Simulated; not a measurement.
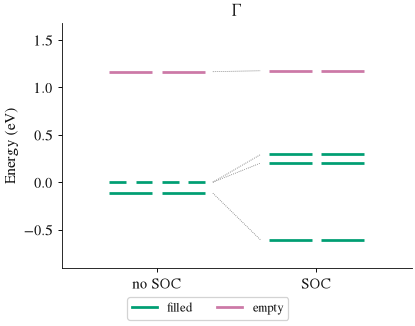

Levels at Γ, each bar one state with spin counted. Zero is the valence top without spin-orbit coupling, and the two sets are aligned on the mean of the six top valence states at Γ.

System: CdGa₂Te₄, space group I-4, 7 atoms in the primitive cell, relaxed with r2SCAN; a = 6.220 Å, c = 11.876 Å (tetragonal axes). Run without spin-orbit coupling: PBE, built-in PAW set, 6×6×6 k mesh, 420 eV cutoff, Fermi-Dirac smearing of 0.02 eV. Run with it: PBE, built-in PAW set, 6×6×6 k mesh, 420 eV cutoff, Fermi-Dirac smearing of 0.02 eV. Neither carries moments.

> How does spin-orbit coupling change the valence top at Γ?

Without it a twofold level lies 0.116 eV above a single one. The coupling mixes them into three pairs, the lower two 0.090 and 0.902 eV under the top one.

> What happens to the direct gaps?

The vertical gap goes from 1.16 to 0.88 eV at Γ.

> And the smallest gap over all k points computed?

It narrows from 1.17 eV (valence top at Γ, conduction bottom at Γ) to 0.88 eV.

LDA, GGA and most meta-GGA functionals understate gaps. The cell comes from a database of computed structures, and whether it is the stable form of this composition wasn't checked.

Time and hardware: of two timed runs behind this (inputs of 7 atoms), the shorter needed 8.2 s of wall time and the longer 45 s, on 2 threads of AMD EPYC 7R13 (Zen 3), plus one NVIDIA H100 GPU for one of the runs. Of these: PBE band structure, 45 s on 2 threads. The hosts were shared, and the program was a development build.
